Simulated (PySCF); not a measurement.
## Run report: Ge, density-of-states run (part 1 of 2)

System: Ge (Imma, 2 atoms in the cell).
Method: Kohn-Sham DFT of a periodic cell in Gaussian orbitals, PBE, DZVP-MOLOPT-SR/GTH-PBE, no spin polarisation (PySCF 2.14.0).

The structure derives from a Materials Project entry.

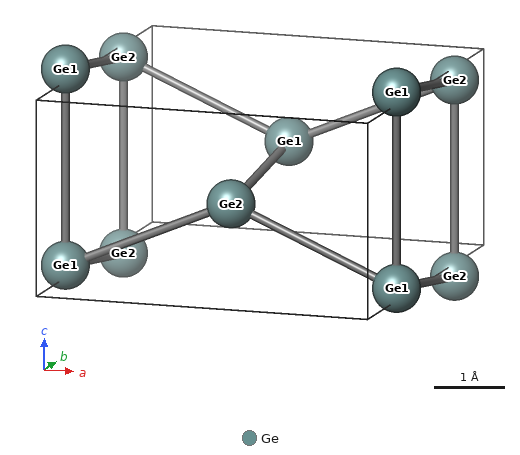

Fig. 1: The structure (ball-and-stick view of the cell 2 times as large as that of the calculation, set on its symmetry axes, seen slightly off an axis; atoms are numbered from 1 in the order of the input). An atom can appear more than once, as a periodic image.

## Input file
```python
import json
import numpy as np
from pyscf.pbc import gto, scf, dft, df

cell = gto.Cell()
cell.basis = 'DZVP-MOLOPT-SR-GTH-q4'
cell.pseudo = 'GTH-PBE-q4'
cell.fromfile('Ge.xyz')
cell.ke_cutoff = 112  # hartree
cell.exp_to_discard = 0.02
cell.precision = 1e-08
cell.space_group_symmetry = True
cell.symmorphic = False
cell.max_memory = 5880  # MB
cell.verbose = 4
cell.build()

res = {}
kpts = cell.make_kpts([11, 11, 11], space_group_symmetry=True, time_reversal_symmetry=True)
cell.space_group_symmetry = False  # the mesh holds the operations; no search on the supercells of the integral code
mf = dft.KRKS(cell, kpts, xc='pbe')
mf = mf.multigrid_numint()
mf = mf.smearing(sigma=0.00183747, method='fermi')  # hartree
mf.conv_tol = 1e-07
mf.max_cycle = 60

mf.kernel()
res.update(converged=bool(mf.converged), e_tot=mf.e_tot, nelec=cell.nelectron, nao=cell.nao, mesh=list(map(int, cell.mesh)), a=cell.lattice_vectors().tolist(), coords=cell.atom_coords().tolist(),
           mo_energy=[np.real(x).tolist() for x in mf.mo_energy], mo_occ=[np.real(x).tolist() for x in mf.mo_occ])
res.update(e_free=mf.e_free, e_zero=mf.e_zero)
res.update(kpts=kpts.kpts_scaled_ibz.tolist(), weights=kpts.weights_ibz.tolist())
res['parts'] = {k: float(np.real(v)) for k, v in mf.scf_summary.items() if np.isscalar(v)}
json.dump(res, open('results.json', 'w'))
if not mf.converged:
    raise SystemExit('SCF not converged')

print('levels (eV)')
for i, kp in enumerate(res['kpts'][:40]):
    print('k %7.4f %7.4f %7.4f  ' % tuple(kp), ' '.join('%.3f' % (x * 27.211386) for x in res['mo_energy'][i][:9]))

mf = mf.to_khf()  # unfold to the whole mesh
kpts = mf.kpts
# Mulliken populations
dm, s = np.asarray(mf.make_rdm1()), np.asarray(mf.get_ovlp())
sites = cell.aoslice_by_atom()[:, 2:]
tot = np.einsum('kij,kji->i', dm, s).real / len(kpts)
res['mulliken'] = [cell.atom_charge(i) - tot[a0:a1].sum() for i, (a0, a1) in enumerate(sites)]
print('Mulliken charges', np.round(res['mulliken'], 5))

# density of states, Gaussians of 0.15 eV
e = np.asarray(mf.mo_energy).real.reshape(1, -1) * 27.211386
ef = mf.get_fermi()
ef = np.max(ef) * 27.211386
x = np.arange(-15, 10.01, 0.1) + round(ef, 1)
dos = np.exp(-((x[:, None, None] - e) / 0.15) ** 2 / 2).sum(-1).T / (0.15 * np.sqrt(2 * np.pi) * len(kpts)) * 2
res.update(dos_e=x.tolist(), dos=dos.tolist())
for a, b in zip(x[::5], dos.T[::5]):
    print('%8.2f' % a, ' '.join('%9.4f' % y for y in b))

# density on a uniform mesh
grids = dft.gen_grid.UniformGrids(cell)
grids.mesh = [21, 21, 21]
grids.build()
ni = dft.numint.KNumInt()
rho = [ni.get_rho(cell, x, grids, kpts) for x in [dm]]
np.save('rho.npy', np.reshape(rho, (-1, *grids.mesh)))
res['done'] = True
json.dump(res, open('results.json', 'w'))
```

## File Ge.xyz
```
2
Lattice="-2.4958980000 2.6508630000 1.4369470000 2.4958980000 -2.6508630000 1.4369470000 2.4958980000 2.6508630000 -1.4369470000" Properties=species:S:1:pos:R:3 pbc="T T T"
Ge     0.0000000000      1.3254315000      0.1840930280
Ge     2.4958980000      1.3254315000      1.2528539720
```

Hardware: 4 threads of Arm Neoverse V1, 24 GiB of memory available, shared host.

Run as:
```bash
OMP_NUM_THREADS=4 python -u run.py > log
```

## Output
```
Discarded 0 diffused primitive functions, 0 contracted functions
time reversal: False
k-points in IBZ                         weights
  0:  0.000000,  0.000000,  0.000000    1/1331
  1:  0.545455,  0.000000,  0.000000    4/1331
  2:  0.545455,  0.000000,  0.454545    4/1331
  3:  0.545455,  0.454545,  0.000000    4/1331
  4:  0.545455,  0.454545,  0.454545    2/1331
  5:  0.545455,  0.454545,  0.545455    2/1331
  6:  0.545455,  0.545455,  0.454545    2/1331
  7:  0.636364, -0.000000,  0.000000    4/1331
  8:  0.636364, -0.000000,  0.363636    4/1331
  9:  0.636364,  0.363636,  0.000000    4/1331
 10:  0.636364,  0.363636,  0.363636    2/1331
 11:  0.636364,  0.363636,  0.454545    4/1331
 12:  0.636364,  0.363636,  0.545455    4/1331
 13:  0.636364,  0.363636,  0.636364    2/1331
 14:  0.636364,  0.454545,  0.363636    4/1331
 15:  0.636364,  0.454545,  0.454545    8/1331
 16:  0.636364,  0.454545,  0.545455    4/1331
 17:  0.636364,  0.545455,  0.363636    4/1331
 18:  0.636364,  0.545455,  0.454545    4/1331
 19:  0.636364,  0.636364,  0.363636    2/1331
 20:  0.727273,  0.000000,  0.000000    4/1331
 21:  0.727273, -0.000000,  0.272727    4/1331
 22:  0.727273, -0.000000,  0.636364    8/1331
 23:  0.727273,  0.272727,  0.000000    4/1331
 24:  0.727273,  0.272727,  0.272727    2/1331
 25:  0.727273,  0.272727,  0.363636    4/1331
 26:  0.727273,  0.272727,  0.454545    4/1331
 27:  0.727273,  0.272727,  0.545455    4/1331
 28:  0.727273,  0.272727,  0.636364    4/1331
 29:  0.727273,  0.272727,  0.727273    2/1331
 30:  0.727273,  0.363636,  0.272727    4/1331
 31:  0.727273,  0.363636,  0.363636    8/1331
 32:  0.727273,  0.363636,  0.454545    8/1331
 33:  0.727273,  0.363636,  0.545455    8/1331
 34:  0.727273,  0.363636,  0.636364    4/1331
 35:  0.727273,  0.454545,  0.272727    4/1331
 36:  0.727273,  0.454545,  0.363636    8/1331
 37:  0.727273,  0.454545,  0.454545    8/1331
 38:  0.727273,  0.454545,  0.545455    4/1331
 39:  0.727273,  0.545455,  0.000000    8/1331
 40:  0.727273,  0.545455,  0.272727    4/1331
 41:  0.727273,  0.545455,  0.363636    8/1331
 42:  0.727273,  0.545455,  0.454545    4/1331
 43:  0.727273,  0.545455,  0.727273    8/1331
 44:  0.727273,  0.636364,  0.000000    8/1331
 45:  0.727273,  0.636364,  0.272727    4/1331
 46:  0.727273,  0.636364,  0.363636    4/1331
 47:  0.727273,  0.636364,  0.636364    8/1331
 48:  0.727273,  0.727273,  0.272727    2/1331
 49:  0.727273,  0.727273,  0.545455    8/1331
 50:  0.818182,  0.000000,  0.000000    4/1331
 51:  0.818182,  0.000000,  0.181818    4/1331
 52:  0.818182, -0.000000,  0.454545    8/1331
 53:  0.818182, -0.000000,  0.545455    8/1331
 54:  0.818182, -0.000000,  0.636364    8/1331
 55:  0.818182,  0.000000,  0.727273    8/1331
 56:  0.818182,  0.181818,  0.000000    4/1331
 57:  0.818182,  0.181818,  0.181818    2/1331
 58:  0.818182,  0.181818,  0.272727    4/1331
 59:  0.818182,  0.181818,  0.363636    4/1331
 60:  0.818182,  0.181818,  0.454545    4/1331
 61:  0.818182,  0.181818,  0.545455    4/1331
 62:  0.818182,  0.181818,  0.636364    4/1331
 63:  0.818182,  0.181818,  0.727273    4/1331
 64:  0.818182,  0.181818,  0.818182    2/1331
 65:  0.818182,  0.272727,  0.181818    4/1331
 66:  0.818182,  0.272727,  0.272727    8/1331
 67:  0.818182,  0.272727,  0.363636    8/1331
 68:  0.818182,  0.272727,  0.454545    8/1331
 69:  0.818182,  0.272727,  0.545455    8/1331
 70:  0.818182,  0.272727,  0.636364    8/1331
 71:  0.818182,  0.272727,  0.727273    4/1331
 72:  0.818182,  0.363636,  0.000000    8/1331
 73:  0.818182,  0.363636,  0.181818    4/1331
 74:  0.818182,  0.363636,  0.272727    8/1331
 75:  0.818182,  0.363636,  0.363636    8/1331
 76:  0.818182,  0.363636,  0.454545    8/1331
 77:  0.818182,  0.363636,  0.545455    8/1331
 78:  0.818182,  0.363636,  0.636364    4/1331
 79:  0.818182,  0.363636,  0.818182    8/1331
 80:  0.818182,  0.454545,  0.000000    8/1331
 81:  0.818182,  0.454545,  0.181818    4/1331
 82:  0.818182,  0.454545,  0.272727    8/1331
 83:  0.818182,  0.454545,  0.363636    8/1331
 84:  0.818182,  0.454545,  0.454545    8/1331
 85:  0.818182,  0.454545,  0.545455    4/1331
 86:  0.818182,  0.454545,  0.727273    8/1331
 87:  0.818182,  0.545455,  0.000000    8/1331
 88:  0.818182,  0.545455,  0.181818    4/1331
 89:  0.818182,  0.545455,  0.272727    8/1331
 90:  0.818182,  0.545455,  0.363636    8/1331
 91:  0.818182,  0.545455,  0.454545    4/1331
 92:  0.818182,  0.545455,  0.636364    8/1331
 93:  0.818182,  0.636364,  0.000000    8/1331
 94:  0.818182,  0.636364,  0.181818    4/1331
 95:  0.818182,  0.636364,  0.272727    8/1331
 96:  0.818182,  0.636364,  0.363636    4/1331
 97:  0.818182,  0.636364,  0.545455    8/1331
 98:  0.818182,  0.727273,  0.000000    8/1331
 99:  0.818182,  0.727273,  0.181818    4/1331
100:  0.818182,  0.727273,  0.272727    4/1331
101:  0.818182,  0.727273,  0.454545    8/1331
102:  0.818182,  0.727273,  0.636364    8/1331
103:  0.818182,  0.727273,  0.727273    8/1331
104:  0.818182,  0.727273,  0.818182    8/1331
105:  0.818182,  0.818182,  0.181818    2/1331
106:  0.818182,  0.818182,  0.363636    8/1331
107:  0.818182,  0.818182,  0.727273    8/1331
108:  0.818182,  0.818182,  0.818182    8/1331
109:  0.909091,  0.000000,  0.000000    4/1331
110:  0.909091, -0.000000,  0.090909    4/1331
111:  0.909091, -0.000000,  0.272727    8/1331
112:  0.909091,  0.000000,  0.363636    8/1331
113:  0.909091, -0.000000,  0.454545    8/1331
114:  0.909091, -0.000000,  0.545455    8/1331
115:  0.909091, -0.000000,  0.636364    8/1331
116:  0.909091,  0.000000,  0.727273    8/1331
117:  0.909091,  0.000000,  0.818182    8/1331
118:  0.909091,  0.090909, -0.000000    4/1331
119:  0.909091,  0.090909,  0.090909    2/1331
120:  0.909091,  0.090909,  0.181818    4/1331
121:  0.909091,  0.090909,  0.272727    4/1331
122:  0.909091,  0.090909,  0.363636    4/1331
123:  0.909091,  0.090909,  0.454545    4/1331
124:  0.909091,  0.090909,  0.545455    4/1331
125:  0.909091,  0.090909,  0.636364    4/1331
126:  0.909091,  0.090909,  0.727273    4/1331
127:  0.909091,  0.090909,  0.818182    4/1331
128:  0.909091,  0.090909,  0.909091    2/1331
129:  0.909091,  0.181818,  0.000000    8/1331
130:  0.909091,  0.181818,  0.090909    4/1331
131:  0.909091,  0.181818,  0.181818    8/1331
132:  0.909091,  0.181818,  0.272727    8/1331
133:  0.909091,  0.181818,  0.363636    8/1331
134:  0.909091,  0.181818,  0.454545    8/1331
135:  0.909091,  0.181818,  0.545455    8/1331
136:  0.909091,  0.181818,  0.636364    8/1331
137:  0.909091,  0.181818,  0.727273    8/1331
138:  0.909091,  0.181818,  0.818182    4/1331
139:  0.909091,  0.181818,  0.909091    8/1331
140:  0.909091,  0.272727,  0.000000    8/1331
141:  0.909091,  0.272727,  0.090909    4/1331
142:  0.909091,  0.272727,  0.181818    8/1331
143:  0.909091,  0.272727,  0.272727    8/1331
144:  0.909091,  0.272727,  0.363636    8/1331
145:  0.909091,  0.272727,  0.454545    8/1331
146:  0.909091,  0.272727,  0.545455    8/1331
147:  0.909091,  0.272727,  0.636364    8/1331
148:  0.909091,  0.272727,  0.727273    4/1331
149:  0.909091,  0.272727,  0.818182    8/1331
150:  0.909091,  0.363636,  0.000000    8/1331
151:  0.909091,  0.363636,  0.090909    4/1331
152:  0.909091,  0.363636,  0.181818    8/1331
153:  0.909091,  0.363636,  0.272727    8/1331
154:  0.909091,  0.363636,  0.363636    8/1331
155:  0.909091,  0.363636,  0.454545    8/1331
156:  0.909091,  0.363636,  0.545455    8/1331
157:  0.909091,  0.363636,  0.636364    4/1331
158:  0.909091,  0.363636,  0.727273    8/1331
159:  0.909091,  0.454545,  0.000000    8/1331
160:  0.909091,  0.454545,  0.090909    4/1331
161:  0.909091,  0.454545,  0.181818    8/1331
162:  0.909091,  0.454545,  0.272727    8/1331
163:  0.909091,  0.454545,  0.363636    8/1331
164:  0.909091,  0.454545,  0.454545    8/1331
165:  0.909091,  0.454545,  0.545455    4/1331
166:  0.909091,  0.454545,  0.636364    8/1331
167:  0.909091,  0.454545,  0.818182    8/1331
168:  0.909091,  0.545455,  0.000000    8/1331
169:  0.909091,  0.545455,  0.090909    4/1331
170:  0.909091,  0.545455,  0.181818    8/1331
171:  0.909091,  0.545455,  0.272727    8/1331
172:  0.909091,  0.545455,  0.363636    8/1331
173:  0.909091,  0.545455,  0.454545    4/1331
174:  0.909091,  0.545455,  0.545455    8/1331
175:  0.909091,  0.545455,  0.727273    8/1331
176:  0.909091,  0.545455,  0.818182    8/1331
177:  0.909091,  0.636364,  0.000000    8/1331
178:  0.909091,  0.636364,  0.090909    4/1331
179:  0.909091,  0.636364,  0.181818    8/1331
180:  0.909091,  0.636364,  0.272727    8/1331
181:  0.909091,  0.636364,  0.363636    4/1331
182:  0.909091,  0.636364,  0.454545    8/1331
183:  0.909091,  0.636364,  0.545455    8/1331
184:  0.909091,  0.636364,  0.636364    8/1331
185:  0.909091,  0.636364,  0.727273    8/1331
186:  0.909091,  0.636364,  0.818182    8/1331
187:  0.909091,  0.636364,  0.909091    8/1331
188:  0.909091,  0.727273,  0.000000    8/1331
189:  0.909091,  0.727273,  0.090909    4/1331
190:  0.909091,  0.727273,  0.181818    8/1331
191:  0.909091,  0.727273,  0.272727    4/1331
192:  0.909091,  0.727273,  0.363636    8/1331
193:  0.909091,  0.727273,  0.454545    8/1331
194:  0.909091,  0.727273,  0.545455    8/1331
195:  0.909091,  0.727273,  0.636364    8/1331
196:  0.909091,  0.727273,  0.727273    8/1331
197:  0.909091,  0.727273,  0.818182    8/1331
198:  0.909091,  0.727273,  0.909091    8/1331
199:  0.909091,  0.818182,  0.000000    8/1331
200:  0.909091,  0.818182,  0.090909    4/1331
201:  0.909091,  0.818182,  0.181818    4/1331
202:  0.909091,  0.818182,  0.272727    8/1331
203:  0.909091,  0.818182,  0.363636    8/1331
204:  0.909091,  0.818182,  0.454545    8/1331
205:  0.909091,  0.818182,  0.545455    8/1331
206:  0.909091,  0.818182,  0.636364    8/1331
207:  0.909091,  0.818182,  0.727273    8/1331
208:  0.909091,  0.818182,  0.818182    8/1331
209:  0.909091,  0.818182,  0.909091    8/1331
210:  0.909091,  0.909091,  0.090909    2/1331
211:  0.909091,  0.909091,  0.181818    8/1331
212:  0.909091,  0.909091,  0.636364    8/1331
213:  0.909091,  0.909091,  0.727273    8/1331
214:  0.909091,  0.909091,  0.818182    8/1331
215:  0.909091,  0.909091,  0.909091    8/1331

******** <class 'pyscf.pbc.scf.smearing.SmearingKsymAdaptedKRKS'> ********
method = SmearingKsymAdaptedKRKS
initial guess = minao
damping factor = 0
level_shift factor = 0
DIIS = <class 'pyscf.scf.diis.CDIIS'>
diis_start_cycle = 1
diis_space = 8
diis_damp = 0
SCF conv_tol = 1e-07
SCF conv_tol_grad = None
SCF max_cycles = 60
direct_scf = True
direct_scf_tol = 1e-13

******** PBC SCF flags ********
N kpts (BZ) = 1331
N kpts (IBZ) = 216
Exchange divergence treatment (exxdiv) = ewald
    madelung (= occupied orbital energy shift) = 0.03991460960047177
    Total energy shift due to Ewald probe charge = -1/2 * Nelec*madelung = -0.159658438402
DF object = <pyscf.pbc.df.fft.FFTDF object>
XC functionals = pbe
small_rho_cutoff = 0
Uniform grid, mesh = [38 37 38]
Set gradient conv threshold to 0.000316228
nelec by numeric integration = 8.000000000000021
init E= -7.53364009160211
    sigma = 0.00183747  Optimized mu = 0.296466006123  entropy = 0.125165862662
nelec by numeric integration = 8.000000000000227
    Total E(T) = -7.8398238042351  Free energy = -7.84005379275276  E0 = -7.83993879849393
cycle= 1 E= -7.8398238042351  delta_E= -0.306  |g|= 0.305  |ddm|=   36
    sigma = 0.00183747  Optimized mu = 0.28054889666  entropy = 0.123118604571
nelec by numeric integration = 8.000000000000199
    Total E(T) = -7.84027056298904  Free energy = -7.84049678973138  E0 = -7.84038367636021
cycle= 2 E= -7.84027056298904  delta_E= -0.000447  |g|= 0.0304  |ddm|= 2.76
    sigma = 0.00183747  Optimized mu = 0.281298908811  entropy = 0.123704441601
nelec by numeric integration = 8.000000000000206
    Total E(T) = -7.84027388919196  Free energy = -7.84050119239227  E0 = -7.84038754079212
cycle= 3 E= -7.84027388919196  delta_E= -3.33e-06  |g|= 0.00321  |ddm|= 0.249
    sigma = 0.00183747  Optimized mu = 0.281300211674  entropy = 0.123551487266
nelec by numeric integration = 8.000000000000203
    Total E(T) = -7.84027422354409  Free energy = -7.8405012456954  E0 = -7.84038773461975
cycle= 4 E= -7.84027422354409  delta_E= -3.34e-07  |g|= 0.000319  |ddm|= 0.0263
    sigma = 0.00183747  Optimized mu = 0.281300258456  entropy = 0.123561592002
nelec by numeric integration = 8.000000000000203
    Total E(T) = -7.84027420544277  Free energy = -7.84050124616123  E0 = -7.840387725802
cycle= 5 E= -7.84027420544277  delta_E= 1.81e-08  |g|= 4.25e-05  |ddm|= 0.0021
    sigma = 0.00183747  Optimized mu = 0.281300227854  entropy = 0.123560987235
```

Timing: the PySCF run behind this (2 atoms in its input) needed 4.5 min on 4 threads of Arm Neoverse V1. The machine was shared with other jobs, which can slow a run.
